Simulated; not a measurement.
**A point defect in AlGaAs2: densities and their changes**

Supercell: a = 8.02 Å, b = 13.30 Å, c = 13.90 Å, α = 95.00°, β = 90.00°, γ = 98.68°.

Theory: DFT PBE, scalar-relativistic, plane waves, PAW.

Core electrons are frozen (PAW), so the maps are meaningful between the atoms, not at the nuclei.

Part 1: The defect

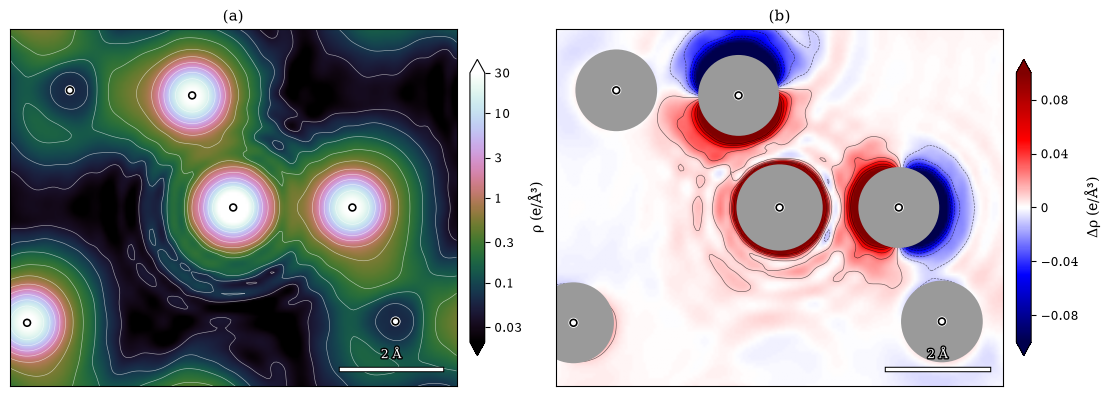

A point defect in AlGaAs2, in a 64-site supercell (relaxed): (a) valence pseudo-density and (b) its difference from the perfect crystal, on a plane through the defect site (centre) and two of its neighbours; periodic copies of the defect may show near the edges. Circles mark nuclei; grey discs cover the cores in (b).

Host space group R3m; k mesh 2×1×1, Gaussian smearing of 0.05 eV; spin-polarised. The host cell comes from a database of computed structures, not from a measurement. Periodic copies of the defect are only 8.0 Å apart, so its states may overlap. The defect started at one place with small seeded moments; other sites and spin states weren't tried.

Which defect is it: an aluminium vacancy, interstitial Li or Cu on a gallium site?

Answer. Cu on a gallium site: the site holds an atom whose density differs from that of its host twins. Counted by group (filled d shells left out), the cell holds 2 valence electrons fewer than the perfect one, and no moment.

Part 2: States near the Fermi level

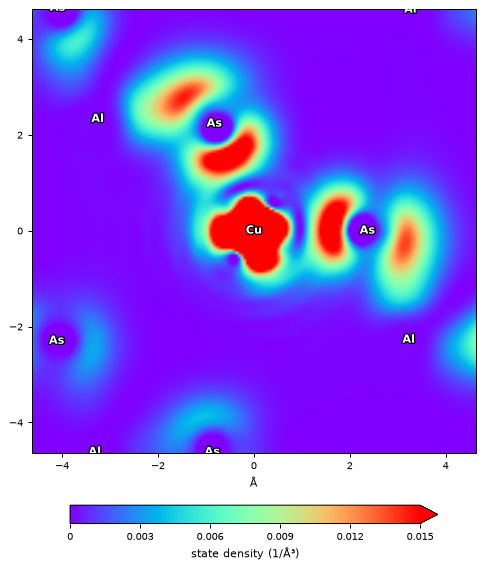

*Cu on a gallium site in AlGaAs2 (64-site supercell, relaxed). Density of the Kohn–Sham states between −0.25 and +0.25 eV from the Fermi level, scaled to one electron: a map on a plane through the defect site (centre) and two of its neighbours; periodic copies of the defect may show near the edges.*

Describe this state.

Answer. The summed density of these states is partly localised: about 45 % of it stands above the even share that like atoms far from the site hold, and about 45 % lies on the five atoms within 2.4 Å of the site, out of 64. The largest shares are on the Cu atom at the site (10 %) and four As atoms 2.4 Å from the site (35 % together). Shares are sums over atomic cells sized by the Bader volumes. The cell has no gap at its Fermi level, and in so small a cell a shallow state also piles up near the site, so this doesn't show a bound level. Projected on a minimal set of atomic orbitals, a measure other than the cells, its character is As 4p (80 %) and Cu 3d (10 %). The window holds 4.0 one-electron states a cell. The perfect supercell's gap on this k mesh is 0.9 eV (semilocal functionals narrow gaps, and a coarse mesh can miss the band edges).

Part 3: Changing the charge

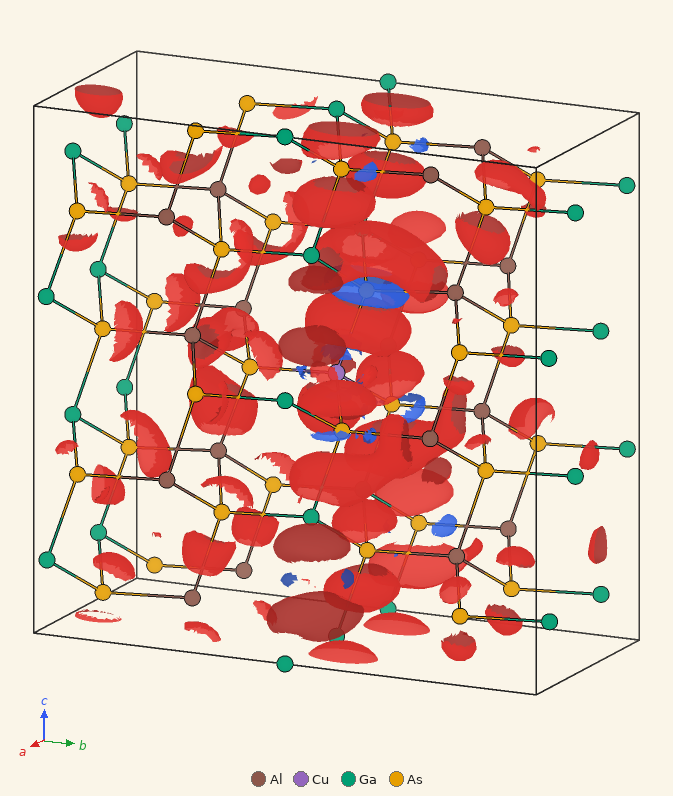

Cu on a gallium site in AlGaAs2 (64-site supercell, charge −1 at the neutral defect's positions). Change of density from the neutral defect, for each electron added, positive where density is gained: red surfaces at +0.002 and blue ones at −0.002 1/Å³, in the supercell (defect at the centre) seen slightly off an axis (the regions close to the nuclei are left out). Cores are masked to 0.8 Å (Al), 0.9 Å (Cu), 0.8 Å (Ga) and 0.8 Å (As).

Host space group R3m; k mesh 2×1×1, Gaussian smearing of 0.05 eV; spin-polarised; the charge is compensated by a uniform background, with no correction for the cell's size. The host cell comes from a database of computed structures, not from a measurement. Periodic copies of the defect are only 8.0 Å apart, so its states may overlap. The defect started at one place with small seeded moments; other sites and spin states weren't tried.

Does the defect hold the charge?

Answer. The map is the change of the whole density, so it holds the host's screening as well as the carrier: about 10 % of it stands above the even share that like atoms far from the site hold, and about 15 % lies on the five atoms within 2.4 Å of the site, out of 64. The largest shares are on one As atom 2.4 Å from the site (under 10 %). Shares are sums over atomic cells sized by the Bader volumes. Neither charge state keeps a moment in this calculation; in the one with an odd electron count both spins share partly filled bands, which isn't shown to be the ground state. The charged cell has no gap at its Fermi level and the moment changes by less than the charge: the charge is exchanged largely with partly filled bands or levels, so in this small cell it isn't a clean charge state of the defect, whatever the isolated defect does. The neutral cell has no gap at its Fermi level: its highest electrons sit in a partly filled band, so moments needn't be whole; PBE's narrow gaps, its spreading of carriers and the small cell can add to this.

Run times: 4.9 min (neutral defect), 20 s (perfect supercell), 4.5 min (state densities) and 4.1 min (charged defect), on 8 threads of Intel(R) Xeon(R) Platinum 8259CL CPU @ 2.50GHz (Skylake/Cascade Lake), on a shared host.
